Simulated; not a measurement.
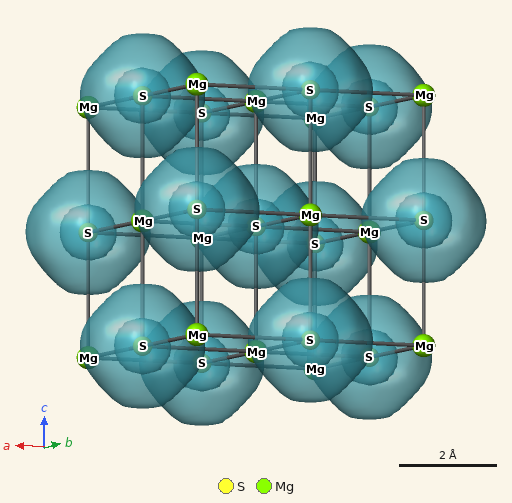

*MgS. Isosurface of the electron localisation function at 0.75 (cyan), seen at an oblique angle. Only the valence region is drawn (cores and ρ < 0.01 e/Å³ removed). Sticks mark near contacts.*

Space group Fm-3m.

Level of theory: Kohn-Sham DFT of a periodic cell, r2SCAN0 form with a typed share of exact exchange, built-in PAW.

Core electrons are frozen (PAW), and the valence fields are smoothed inside the atomic spheres.

The calculation's input:

```
crystal:
  lattice:
    - [0.0, 2.60165, 2.60165]
    - [2.60165, 0.0, 2.60165]
    - [2.60165, 2.60165, 0.0]
  atoms:
    - { symbol: S, position: [0.5, 0.5, 0.5] }
    - { symbol: Mg, position: [0.0, 0.0, 0.0] }
hamiltonian:
  xc: { exchange: r2scan, correlation: r2scan, exx: { coeff: 0.1 } }
  pseudopotentials: { kind: paw }
kpoints:
  mp_grid: { grid: [5, 5, 5] }
scf:
  occupations: { method: fermi_dirac, width: 0.05 }
output:
  forces: true
  stress: true
  eigenvalues: true
  write_density: true
  write_potential: true
  elf: true
  volumetric_format: npy
```

Command:

```sh
dft run input.yaml --threads 2 --pin off --max-ram 5632MiB --backend cpu --events-out ev --progress --plain --runs-dir out
```

Below, planes, directions and counts refer to the conventional cell (a = 5.20 Å, b = 5.20 Å, c = 5.20 Å, α = 90.00°, β = 90.00°, γ = 90.00°).

Q: Describe the localisation domains.

A: The ELF exceeds this value in four regions wrapped around S (the valence shell of each), counted in one cell of 8 atoms. Regions shared between cells count once.

Values along the shortest contacts:
Mg–S (2.60 Å): the ELF peaks at about 0.90 in the valence shell of S, 0.9 Å from its nucleus, and falls to about 0.05 next to Mg: a largely ionic contact.

The run behind this (2 atoms in its input) took 8 s of wall time on 2 threads of Intel Xeon Platinum 8488C (Sapphire Rapids), with a peak memory of 0.79 GiB. The host was shared with other jobs. The program was a development build.
